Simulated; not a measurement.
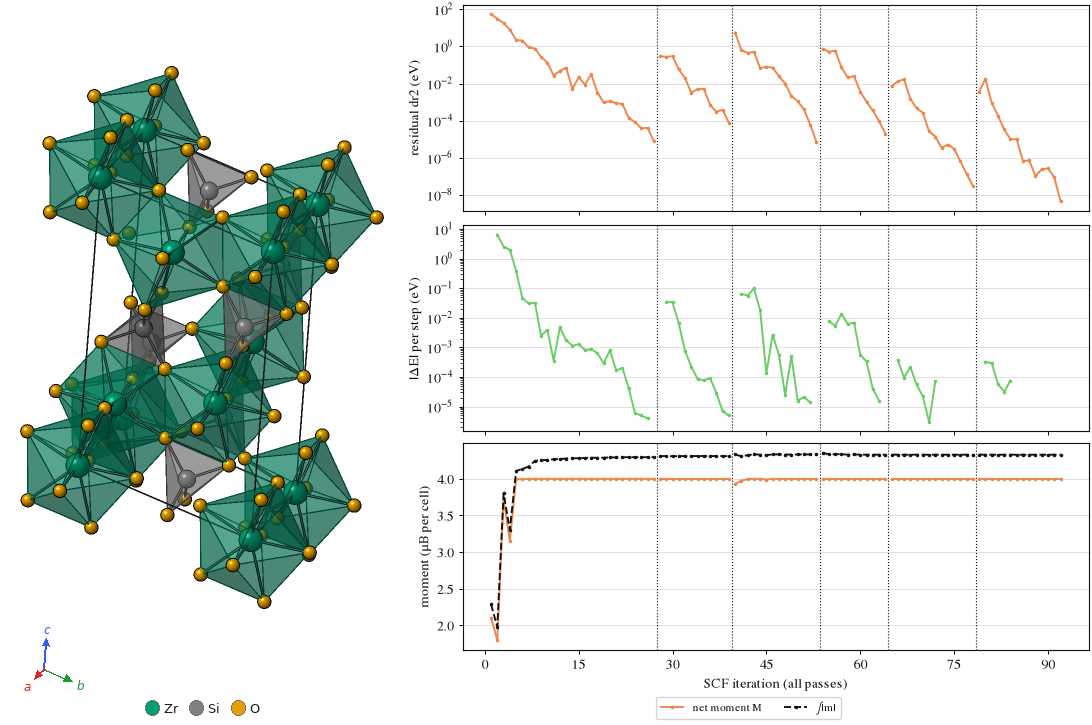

Beside the plot: the structure.

Figure. SCF iterations of a calculation: density residual dr2, step-to-step change of the Harris–Foulkes energy, magnetic moments. The run: Zr₅Si₆O₂₄ (defect cell, 35 atoms in the cell), by the program, DFT PBE, scalar-relativistic, plane waves, PAW; cutoff 420 eV, 2×2×2 k-mesh, Gaussian smearing of 0.02 eV, collinear spins. Each stretch between dotted lines is the SCF of one geometry step of a relaxation. Energy differences below 3 × 10⁻⁶ eV aren't drawn. dr2 is the charge part; the magnetisation has a residual of its own.

Converged, in 92 iterations in all. There are 6 passes, of 27, 12, 14, 11, 14 and 14 iterations. In pass 1, the residual falls unevenly and jumps up by a factor of two or more twice on the way down. The first pass is the longest because it starts from scratch; later ones start from the previous geometry's density. The program keeps the magnetisation out of the quasi-Newton mixer until iteration 16 and then restarts the mixer with it. The relaxation met its thresholds. The residual starts near 60 and ends near 5 × 10⁻⁹ eV. The net moment goes from 2.1 to 4.0 μB per cell, with excursions between 1.8 and 4.0 on the way. ∫|m| ends at 4.3 μB.

Run time: the PBE relaxation behind this (35 atoms in its input) took 1.8 min (wall time) on 8 threads of Arm Neoverse V1, with a peak memory of 2.6 GiB. Launch command: `dft run input.yaml --threads 8 --pin off --max-ram 16384MiB --backend cpu --events-out ev --progress --plain --runs-dir out`. The host was shared with other jobs. The program was a development build.
